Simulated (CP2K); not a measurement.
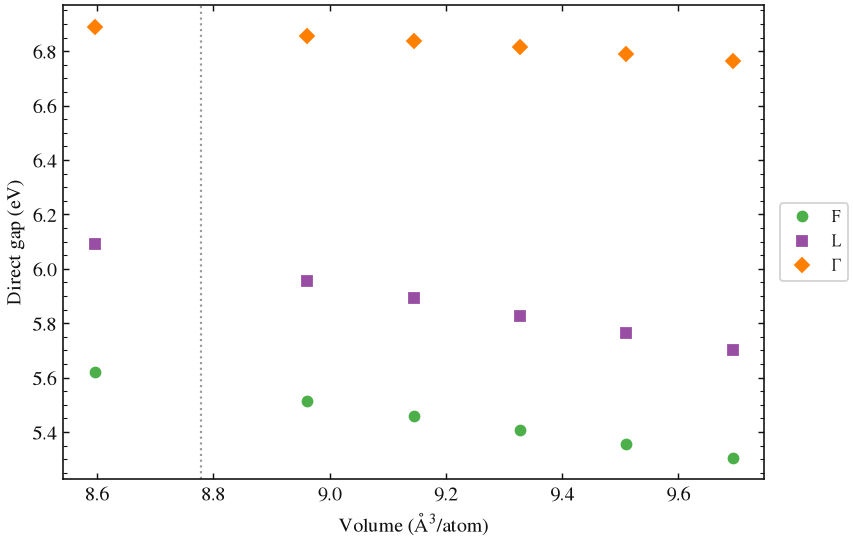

Direct gap at each named k point. In reduced coordinates of the cell that was run, F is (0.5, 0.5, 0) and L is (0.5, 0, 0). One run is left out (dotted line).

System: BN, space group R3m, 2 atoms in the primitive cell. The cell is scaled at fixed shape and fractional positions. At 9.14 Å³/atom, a = 2.502 Å, c = 10.119 Å (hexagonal axes). CP2K 2026.2; PBE, POTENTIAL_UZH N GTH-PBE-q5, B GTH-PBE-q3; TZVP-MOLOPT-PBE-GTH basis, no spin polarisation, no spin-orbit coupling, 12×12×12 k mesh, Fermi-Dirac smearing of 0.05 eV.

| volume | F (eV) | L (eV) | Γ (eV) |
| --- | --- | --- | --- |
| 8.60 Å³/atom | 5.62 | 6.09 | 6.89 |
| 8.96 Å³/atom | 5.51 | 5.96 | 6.86 |
| 9.14 Å³/atom | 5.46 | 5.89 | 6.84 |
| 9.33 Å³/atom | 5.41 | 5.83 | 6.81 |
| 9.51 Å³/atom | 5.36 | 5.77 | 6.79 |
| 9.69 Å³/atom | 5.31 | 5.70 | 6.76 |

**What does the missing run, at 8.78 Å³/atom, give?**

Fits through the other points against the logarithm of the volume give 5.57 eV at F, 6.02 eV at L and 6.87 eV at Γ (straight lines). The run itself gives 5.57, 6.02 and 6.88 eV, within 0.01 eV of the estimates.

The basis of atomic orbitals isn't converged, which shifts gaps and empty levels. LDA, GGA and most meta-GGA functionals understate gaps. The usual form of BN is layered hexagonal.

Cost: 7 timed runs behind this (PBE single point; inputs of 2 atoms) took 42 to 64 s of wall time each (median 46 s), on one thread of Intel Xeon Platinum 8488C (Sapphire Rapids). Launch command of the longest: `OMP_NUM_THREADS=1 cp2k.psmp -i bn_scf.inp -o bn_scf.out`. The hosts were shared with other jobs, which can slow a run.
